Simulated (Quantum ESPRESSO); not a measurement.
**Hg: 7 runs along one coordinate**

System: Hg (P6₃/mmc, 2 atoms in the cell).
Method: Kohn-Sham DFT of a periodic cell, PBE, SSSP 1.3 efficiency PBE, no spin polarisation (Quantum ESPRESSO 7.5).

The 7 runs differ only in the geometry, by an even scaling of the cell at fixed fractional positions. The structure derives from a Materials Project entry.

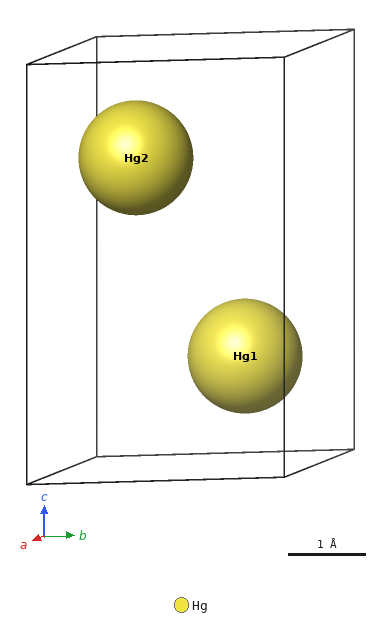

Figure 1. The structure of run 4 (spheres-only view of the cell of the calculation, seen slightly off an axis; atoms are numbered from 1 in the order of the input).

## Input of run 4
```
&CONTROL
  calculation = 'scf'
  prefix = 'pwscf'
  outdir = './tmp'
  pseudo_dir = './pseudo'
  tprnfor = .true.
  tstress = .true.
  disk_io = 'low'
/
&SYSTEM
  ibrav = 0
  nat = 2
  ntyp = 1
  ecutwfc = 60
  nbnd = 28
  occupations = 'smearing'
  smearing = 'fd'
  degauss = 0.00367493
/
&ELECTRONS
  conv_thr = 4d-10
  electron_maxstep = 120
  mixing_beta = 0.5
/
ATOMIC_SPECIES
Hg   200.5920 Hg_ONCV_PBE-1.0.oncvpsp.upf
CELL_PARAMETERS angstrom
   3.4618096384    0.0000000000    0.0000000000
  -1.7309048192    2.9980150899    0.0000000000
   0.0000000000    0.0000000000    5.4875482800
ATOMIC_POSITIONS crystal
Hg     0.3333333333    0.6666666667    0.2500000000
Hg     0.6666666667    0.3333333333    0.7500000000
K_POINTS automatic
9 9 5 0 0 0
```

## File pp_density.in of run 4
```
&INPUTPP
  prefix = 'pwscf'
  outdir = './tmp'
  filplot = 'density.dat'
  plot_num = 0
/
&PLOT
  nfile = 1
  filepp(1) = 'density.dat'
  iflag = 3
  output_format = 6
  fileout = 'density.cube'
/
```

## File pp_potential.in of run 4
```
&INPUTPP
  prefix = 'pwscf'
  outdir = './tmp'
  filplot = 'potential.dat'
  plot_num = 11
/
&PLOT
  nfile = 1
  filepp(1) = 'potential.dat'
  iflag = 3
  output_format = 6
  fileout = 'potential.cube'
/
```

## File pp_elf.in of run 4
```
&INPUTPP
  prefix = 'pwscf'
  outdir = './tmp'
  filplot = 'elf.dat'
  plot_num = 8
/
&PLOT
  nfile = 1
  filepp(1) = 'elf.dat'
  iflag = 3
  output_format = 6
  fileout = 'elf.cube'
/
```

Command:
```bash
OMP_NUM_THREADS=1 pw.x -in pw.in > pw.out
OMP_NUM_THREADS=1 pp.x -in pp_density.in > pp_density.out
OMP_NUM_THREADS=1 pp.x -in pp_potential.in > pp_potential.out
OMP_NUM_THREADS=1 pp.x -in pp_elf.in > pp_elf.out
```

Lattice vectors (Å) and fractional positions of run 4:
```
   3.461810    0.000000    0.000000
  -1.730905    2.998015    0.000000
   0.000000    0.000000    5.487548
Hg  0.333333  0.666667  0.250000
Hg  0.666667  0.333333  0.750000
```

Run 6 has the same physical settings and fractional positions; its lattice vectors (Å) are:
```
   3.507365    0.000000    0.000000
  -1.753682    3.037467    0.000000
   0.000000    0.000000    5.559761
```

## Results, with one run withheld

| run | volume per atom (Å³) | free energy per atom, from the lowest run given (meV) | pressure (GPa) |
| --- | --- | --- | --- |
| 1 | 26.768 | 17.95 | 1.47 |
| 2 | 27.337 | 12.96 | 1.17 |
| 3 | 27.907 | 8.91 | 0.95 |
| 4 | 28.476 | 5.59 | 0.76 |
| 5 | 29.046 | 2.96 | 0.55 |
| 6 | 29.615 | ? | ? |
| 7 | 30.185 | 0.00 | 0.14 |

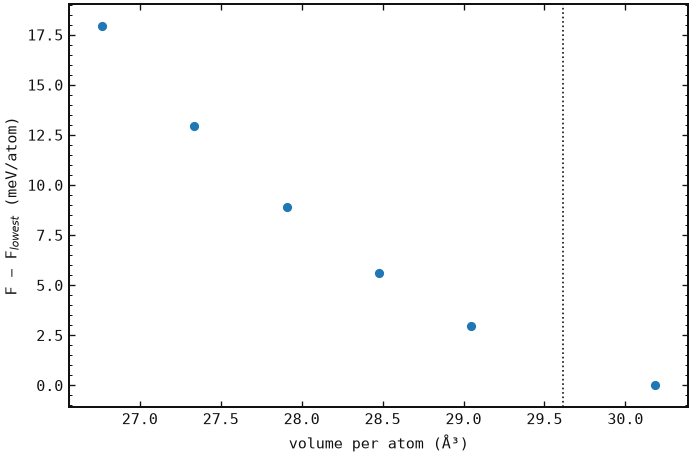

Figure 2. Free energy per atom of the runs given; the dotted line marks run 6.

What should run 6 give?

A cubic polynomial in V^(−2/3) (the Birch–Murnaghan form), fitted to the 6 runs given, misses them by at most 0.04 meV per atom. With x = V^(−2/3) − 0.10781 Å⁻², it reads F = 6.7914 + 2239.2 x + 1.5753e+05 x² − 2.1411e+06 x³ (meV per atom). At run 6 it gives 1.15 meV per atom, and the run itself gives 1.11. The slope of the fit gives a pressure −dF/dV of 0.42 GPa there, and the run prints 0.33 GPa. The two needn't agree exactly: the fit is approximate, and the printed stress carries an error of its own. The fit has no minimum inside this range.

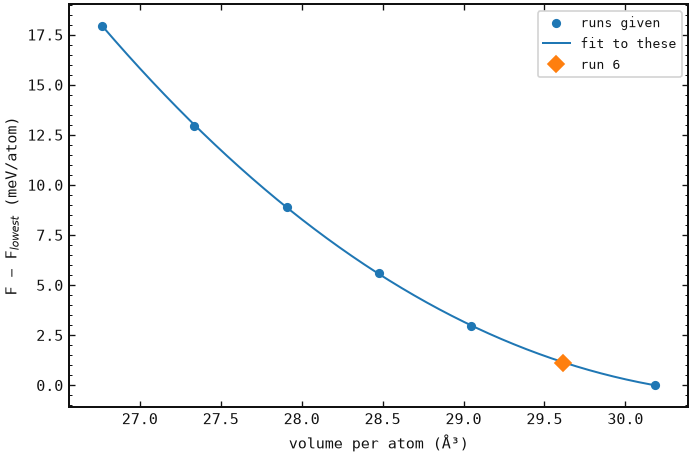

Figure 3. The fit and the withheld run.

## Some lines of the output (run 6)
```
[...]
     unit-cell volume          =     399.7103 (a.u.)^3
     number of k points=    36  Fermi-Dirac smearing, width (Ry)=  0.0037
     total energy              =    -620.28151947 Ry
     total energy              =    -620.28292568 Ry
     total energy              =    -620.28297193 Ry
     total energy              =    -620.28298021 Ry
     total energy              =    -620.28297925 Ry
     total energy              =    -620.28298310 Ry
     total energy              =    -620.28298328 Ry
     the Fermi energy is    10.3974 ev
!    total energy              =    -620.28298328 Ry
     The total energy is F=E-TS. E is the sum of the following terms:
     Computing stress (Cartesian axis) and pressure
          total   stress  (Ry/bohr**3)                   (kbar)     P=        3.31
```

Notes: Spin–orbit coupling is left out, which matters for Hg.

Timing: 7 timed runs behind this (PBE single point; inputs of 2 atoms) took 39 to 59 s of wall time each (median 56 s), on one thread of Arm Neoverse V1. The hosts were shared, so the times are rough.
